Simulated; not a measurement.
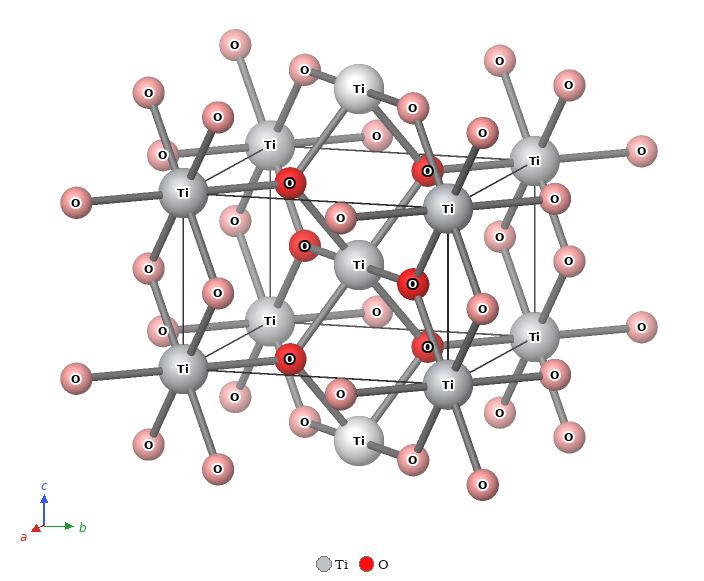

We look at a ball-and-stick model of the crystal slightly off an axis. The edges of the conventional unit cell are marked. Periodic images bonded to atoms of the box are shown as well, in fainter colours.

TiO$_{2}$, rutile, space group P4_2/mnm (No. 136), a = 4.597 Å, b = 4.597 Å, c = 2.954 Å, α = 90.00°, β = 90.00°, γ = 90.00°. The model was built from a structure listed in the Materials Project. Earlier steps of the study, as a rule a relaxation of our own, may have changed the cell and positions, so they can lie some per cent off the listed ones. An electronic-structure calculation with the program was run on it.

This one geometry was computed with an electronic-structure code (DFT, plane waves, PAW) at four levels of theory: PBE0, PBE, HSE06 and r2SCAN. It was relaxed beforehand with r2SCAN.

> Which level gives the highest pressure at this volume, and what does that say about its equilibrium volume?

Highest: PBE (5.2 GPa), which points to the largest equilibrium volume. Lowest, with the smallest volume: PBE0 (-2.9 GPa) and HSE06 (-2.8 GPa). Levels within 0.5 GPa of each other can't be told apart.

> How does the band gap change with the level of theory?

PBE: a gap of 1.89 eV, direct; r2SCAN: a gap of 2.22 eV, direct; HSE06: a gap of 3.38 eV, direct; PBE0: a gap of 4.14 eV, direct.

> Collect the results in a table.

| level | cutoff (eV) | k-mesh of the run's cell | gap (eV) | pressure (GPa) |
| --- | --- | --- | --- | --- |
| PBE0 | 420 | 4×4×6 | 4.14 | -2.9 |
| PBE | 420 | 6×6×8 | 1.89 | 5.2 |
| HSE06 | 420 | 4×4×6 | 3.38 | -2.8 |
| r2SCAN | 500 | 6×6×8 | 2.22 | 0.0 |

Gaps are taken on the k-mesh, the band path or extra points of each run.

Wall times with 6 atoms in the input: PBE band structure, 2 s; r2SCAN single point, 3.8 s; HSE06 single point, 37 s; PBE0 single point, 38 s. They ran on 4 threads of Arm Neoverse V2. Launch command: `dft run input.yaml --threads 4 --pin off --max-ram 6451MiB --backend cpu --events-out ev --progress --plain --runs-dir out`. The times give a sense of scale, and aren't a controlled comparison. The hosts were shared with other jobs. The program was a development build.
